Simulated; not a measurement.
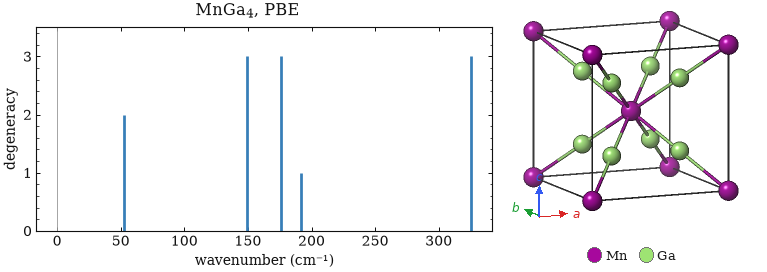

Figure. Zone-centre optical phonon frequencies (the three acoustic modes are left out) for MnGa₄, space group Im-3m (No. 229). The conventional cell is drawn beside the plot.

No frequency is imaginary, so the structure is stable to these displacements (zone-boundary modes weren't tested here). The highest mode lies at 325.7 cm⁻¹. The optical modes lie at 52.4 (×2), 149.2 (×3), 176.0 (×3), 191.6, 325.7 (×3) cm⁻¹.

Method: harmonic phonon frequencies at the zone centre with atoms at rest in the given cell, without the long-range term of polar modes, the three translations left out, imaginary frequencies are negative; plane waves with PAW datasets, Γ-centred k mesh. Level: PBE, collinear spin. The state reached is ferromagnetic.

wave cutoff 420 eV; k mesh 10×10×10; occupations Gaussian; smearing width 0.2 eV; pressure 0 GPa; phonon method linear response.

The given structure:
```yaml
crystal:
  lattice:
    - [-2.79885, 2.79885, 2.79885]
    - [2.79885, -2.79885, 2.79885]
    - [2.79885, 2.79885, -2.79885]
  atoms:
    - { symbol: Mn, position: [0.00000, 0.00000, 0.00000] }
    - { symbol: Ga, position: [0.00000, 0.00000, 0.50000] }
    - { symbol: Ga, position: [0.00000, 0.50000, 0.00000] }
    - { symbol: Ga, position: [0.50000, 0.00000, 0.00000] }
    - { symbol: Ga, position: [0.50000, 0.50000, 0.50000] }
```

Keep in mind: metal sensitive to the k mesh.

Time and hardware: the PBE phonon run behind this took 2.6 min on 2 threads of AMD EPYC 9R45 (Zen 5), with a peak memory of 4.5 GiB. Command: `dft run input.yaml --threads 2 --pin off --max-ram 7168MiB --backend cpu --events-out ev --progress --plain --runs-dir out`. The host was shared, and the program was a development build.
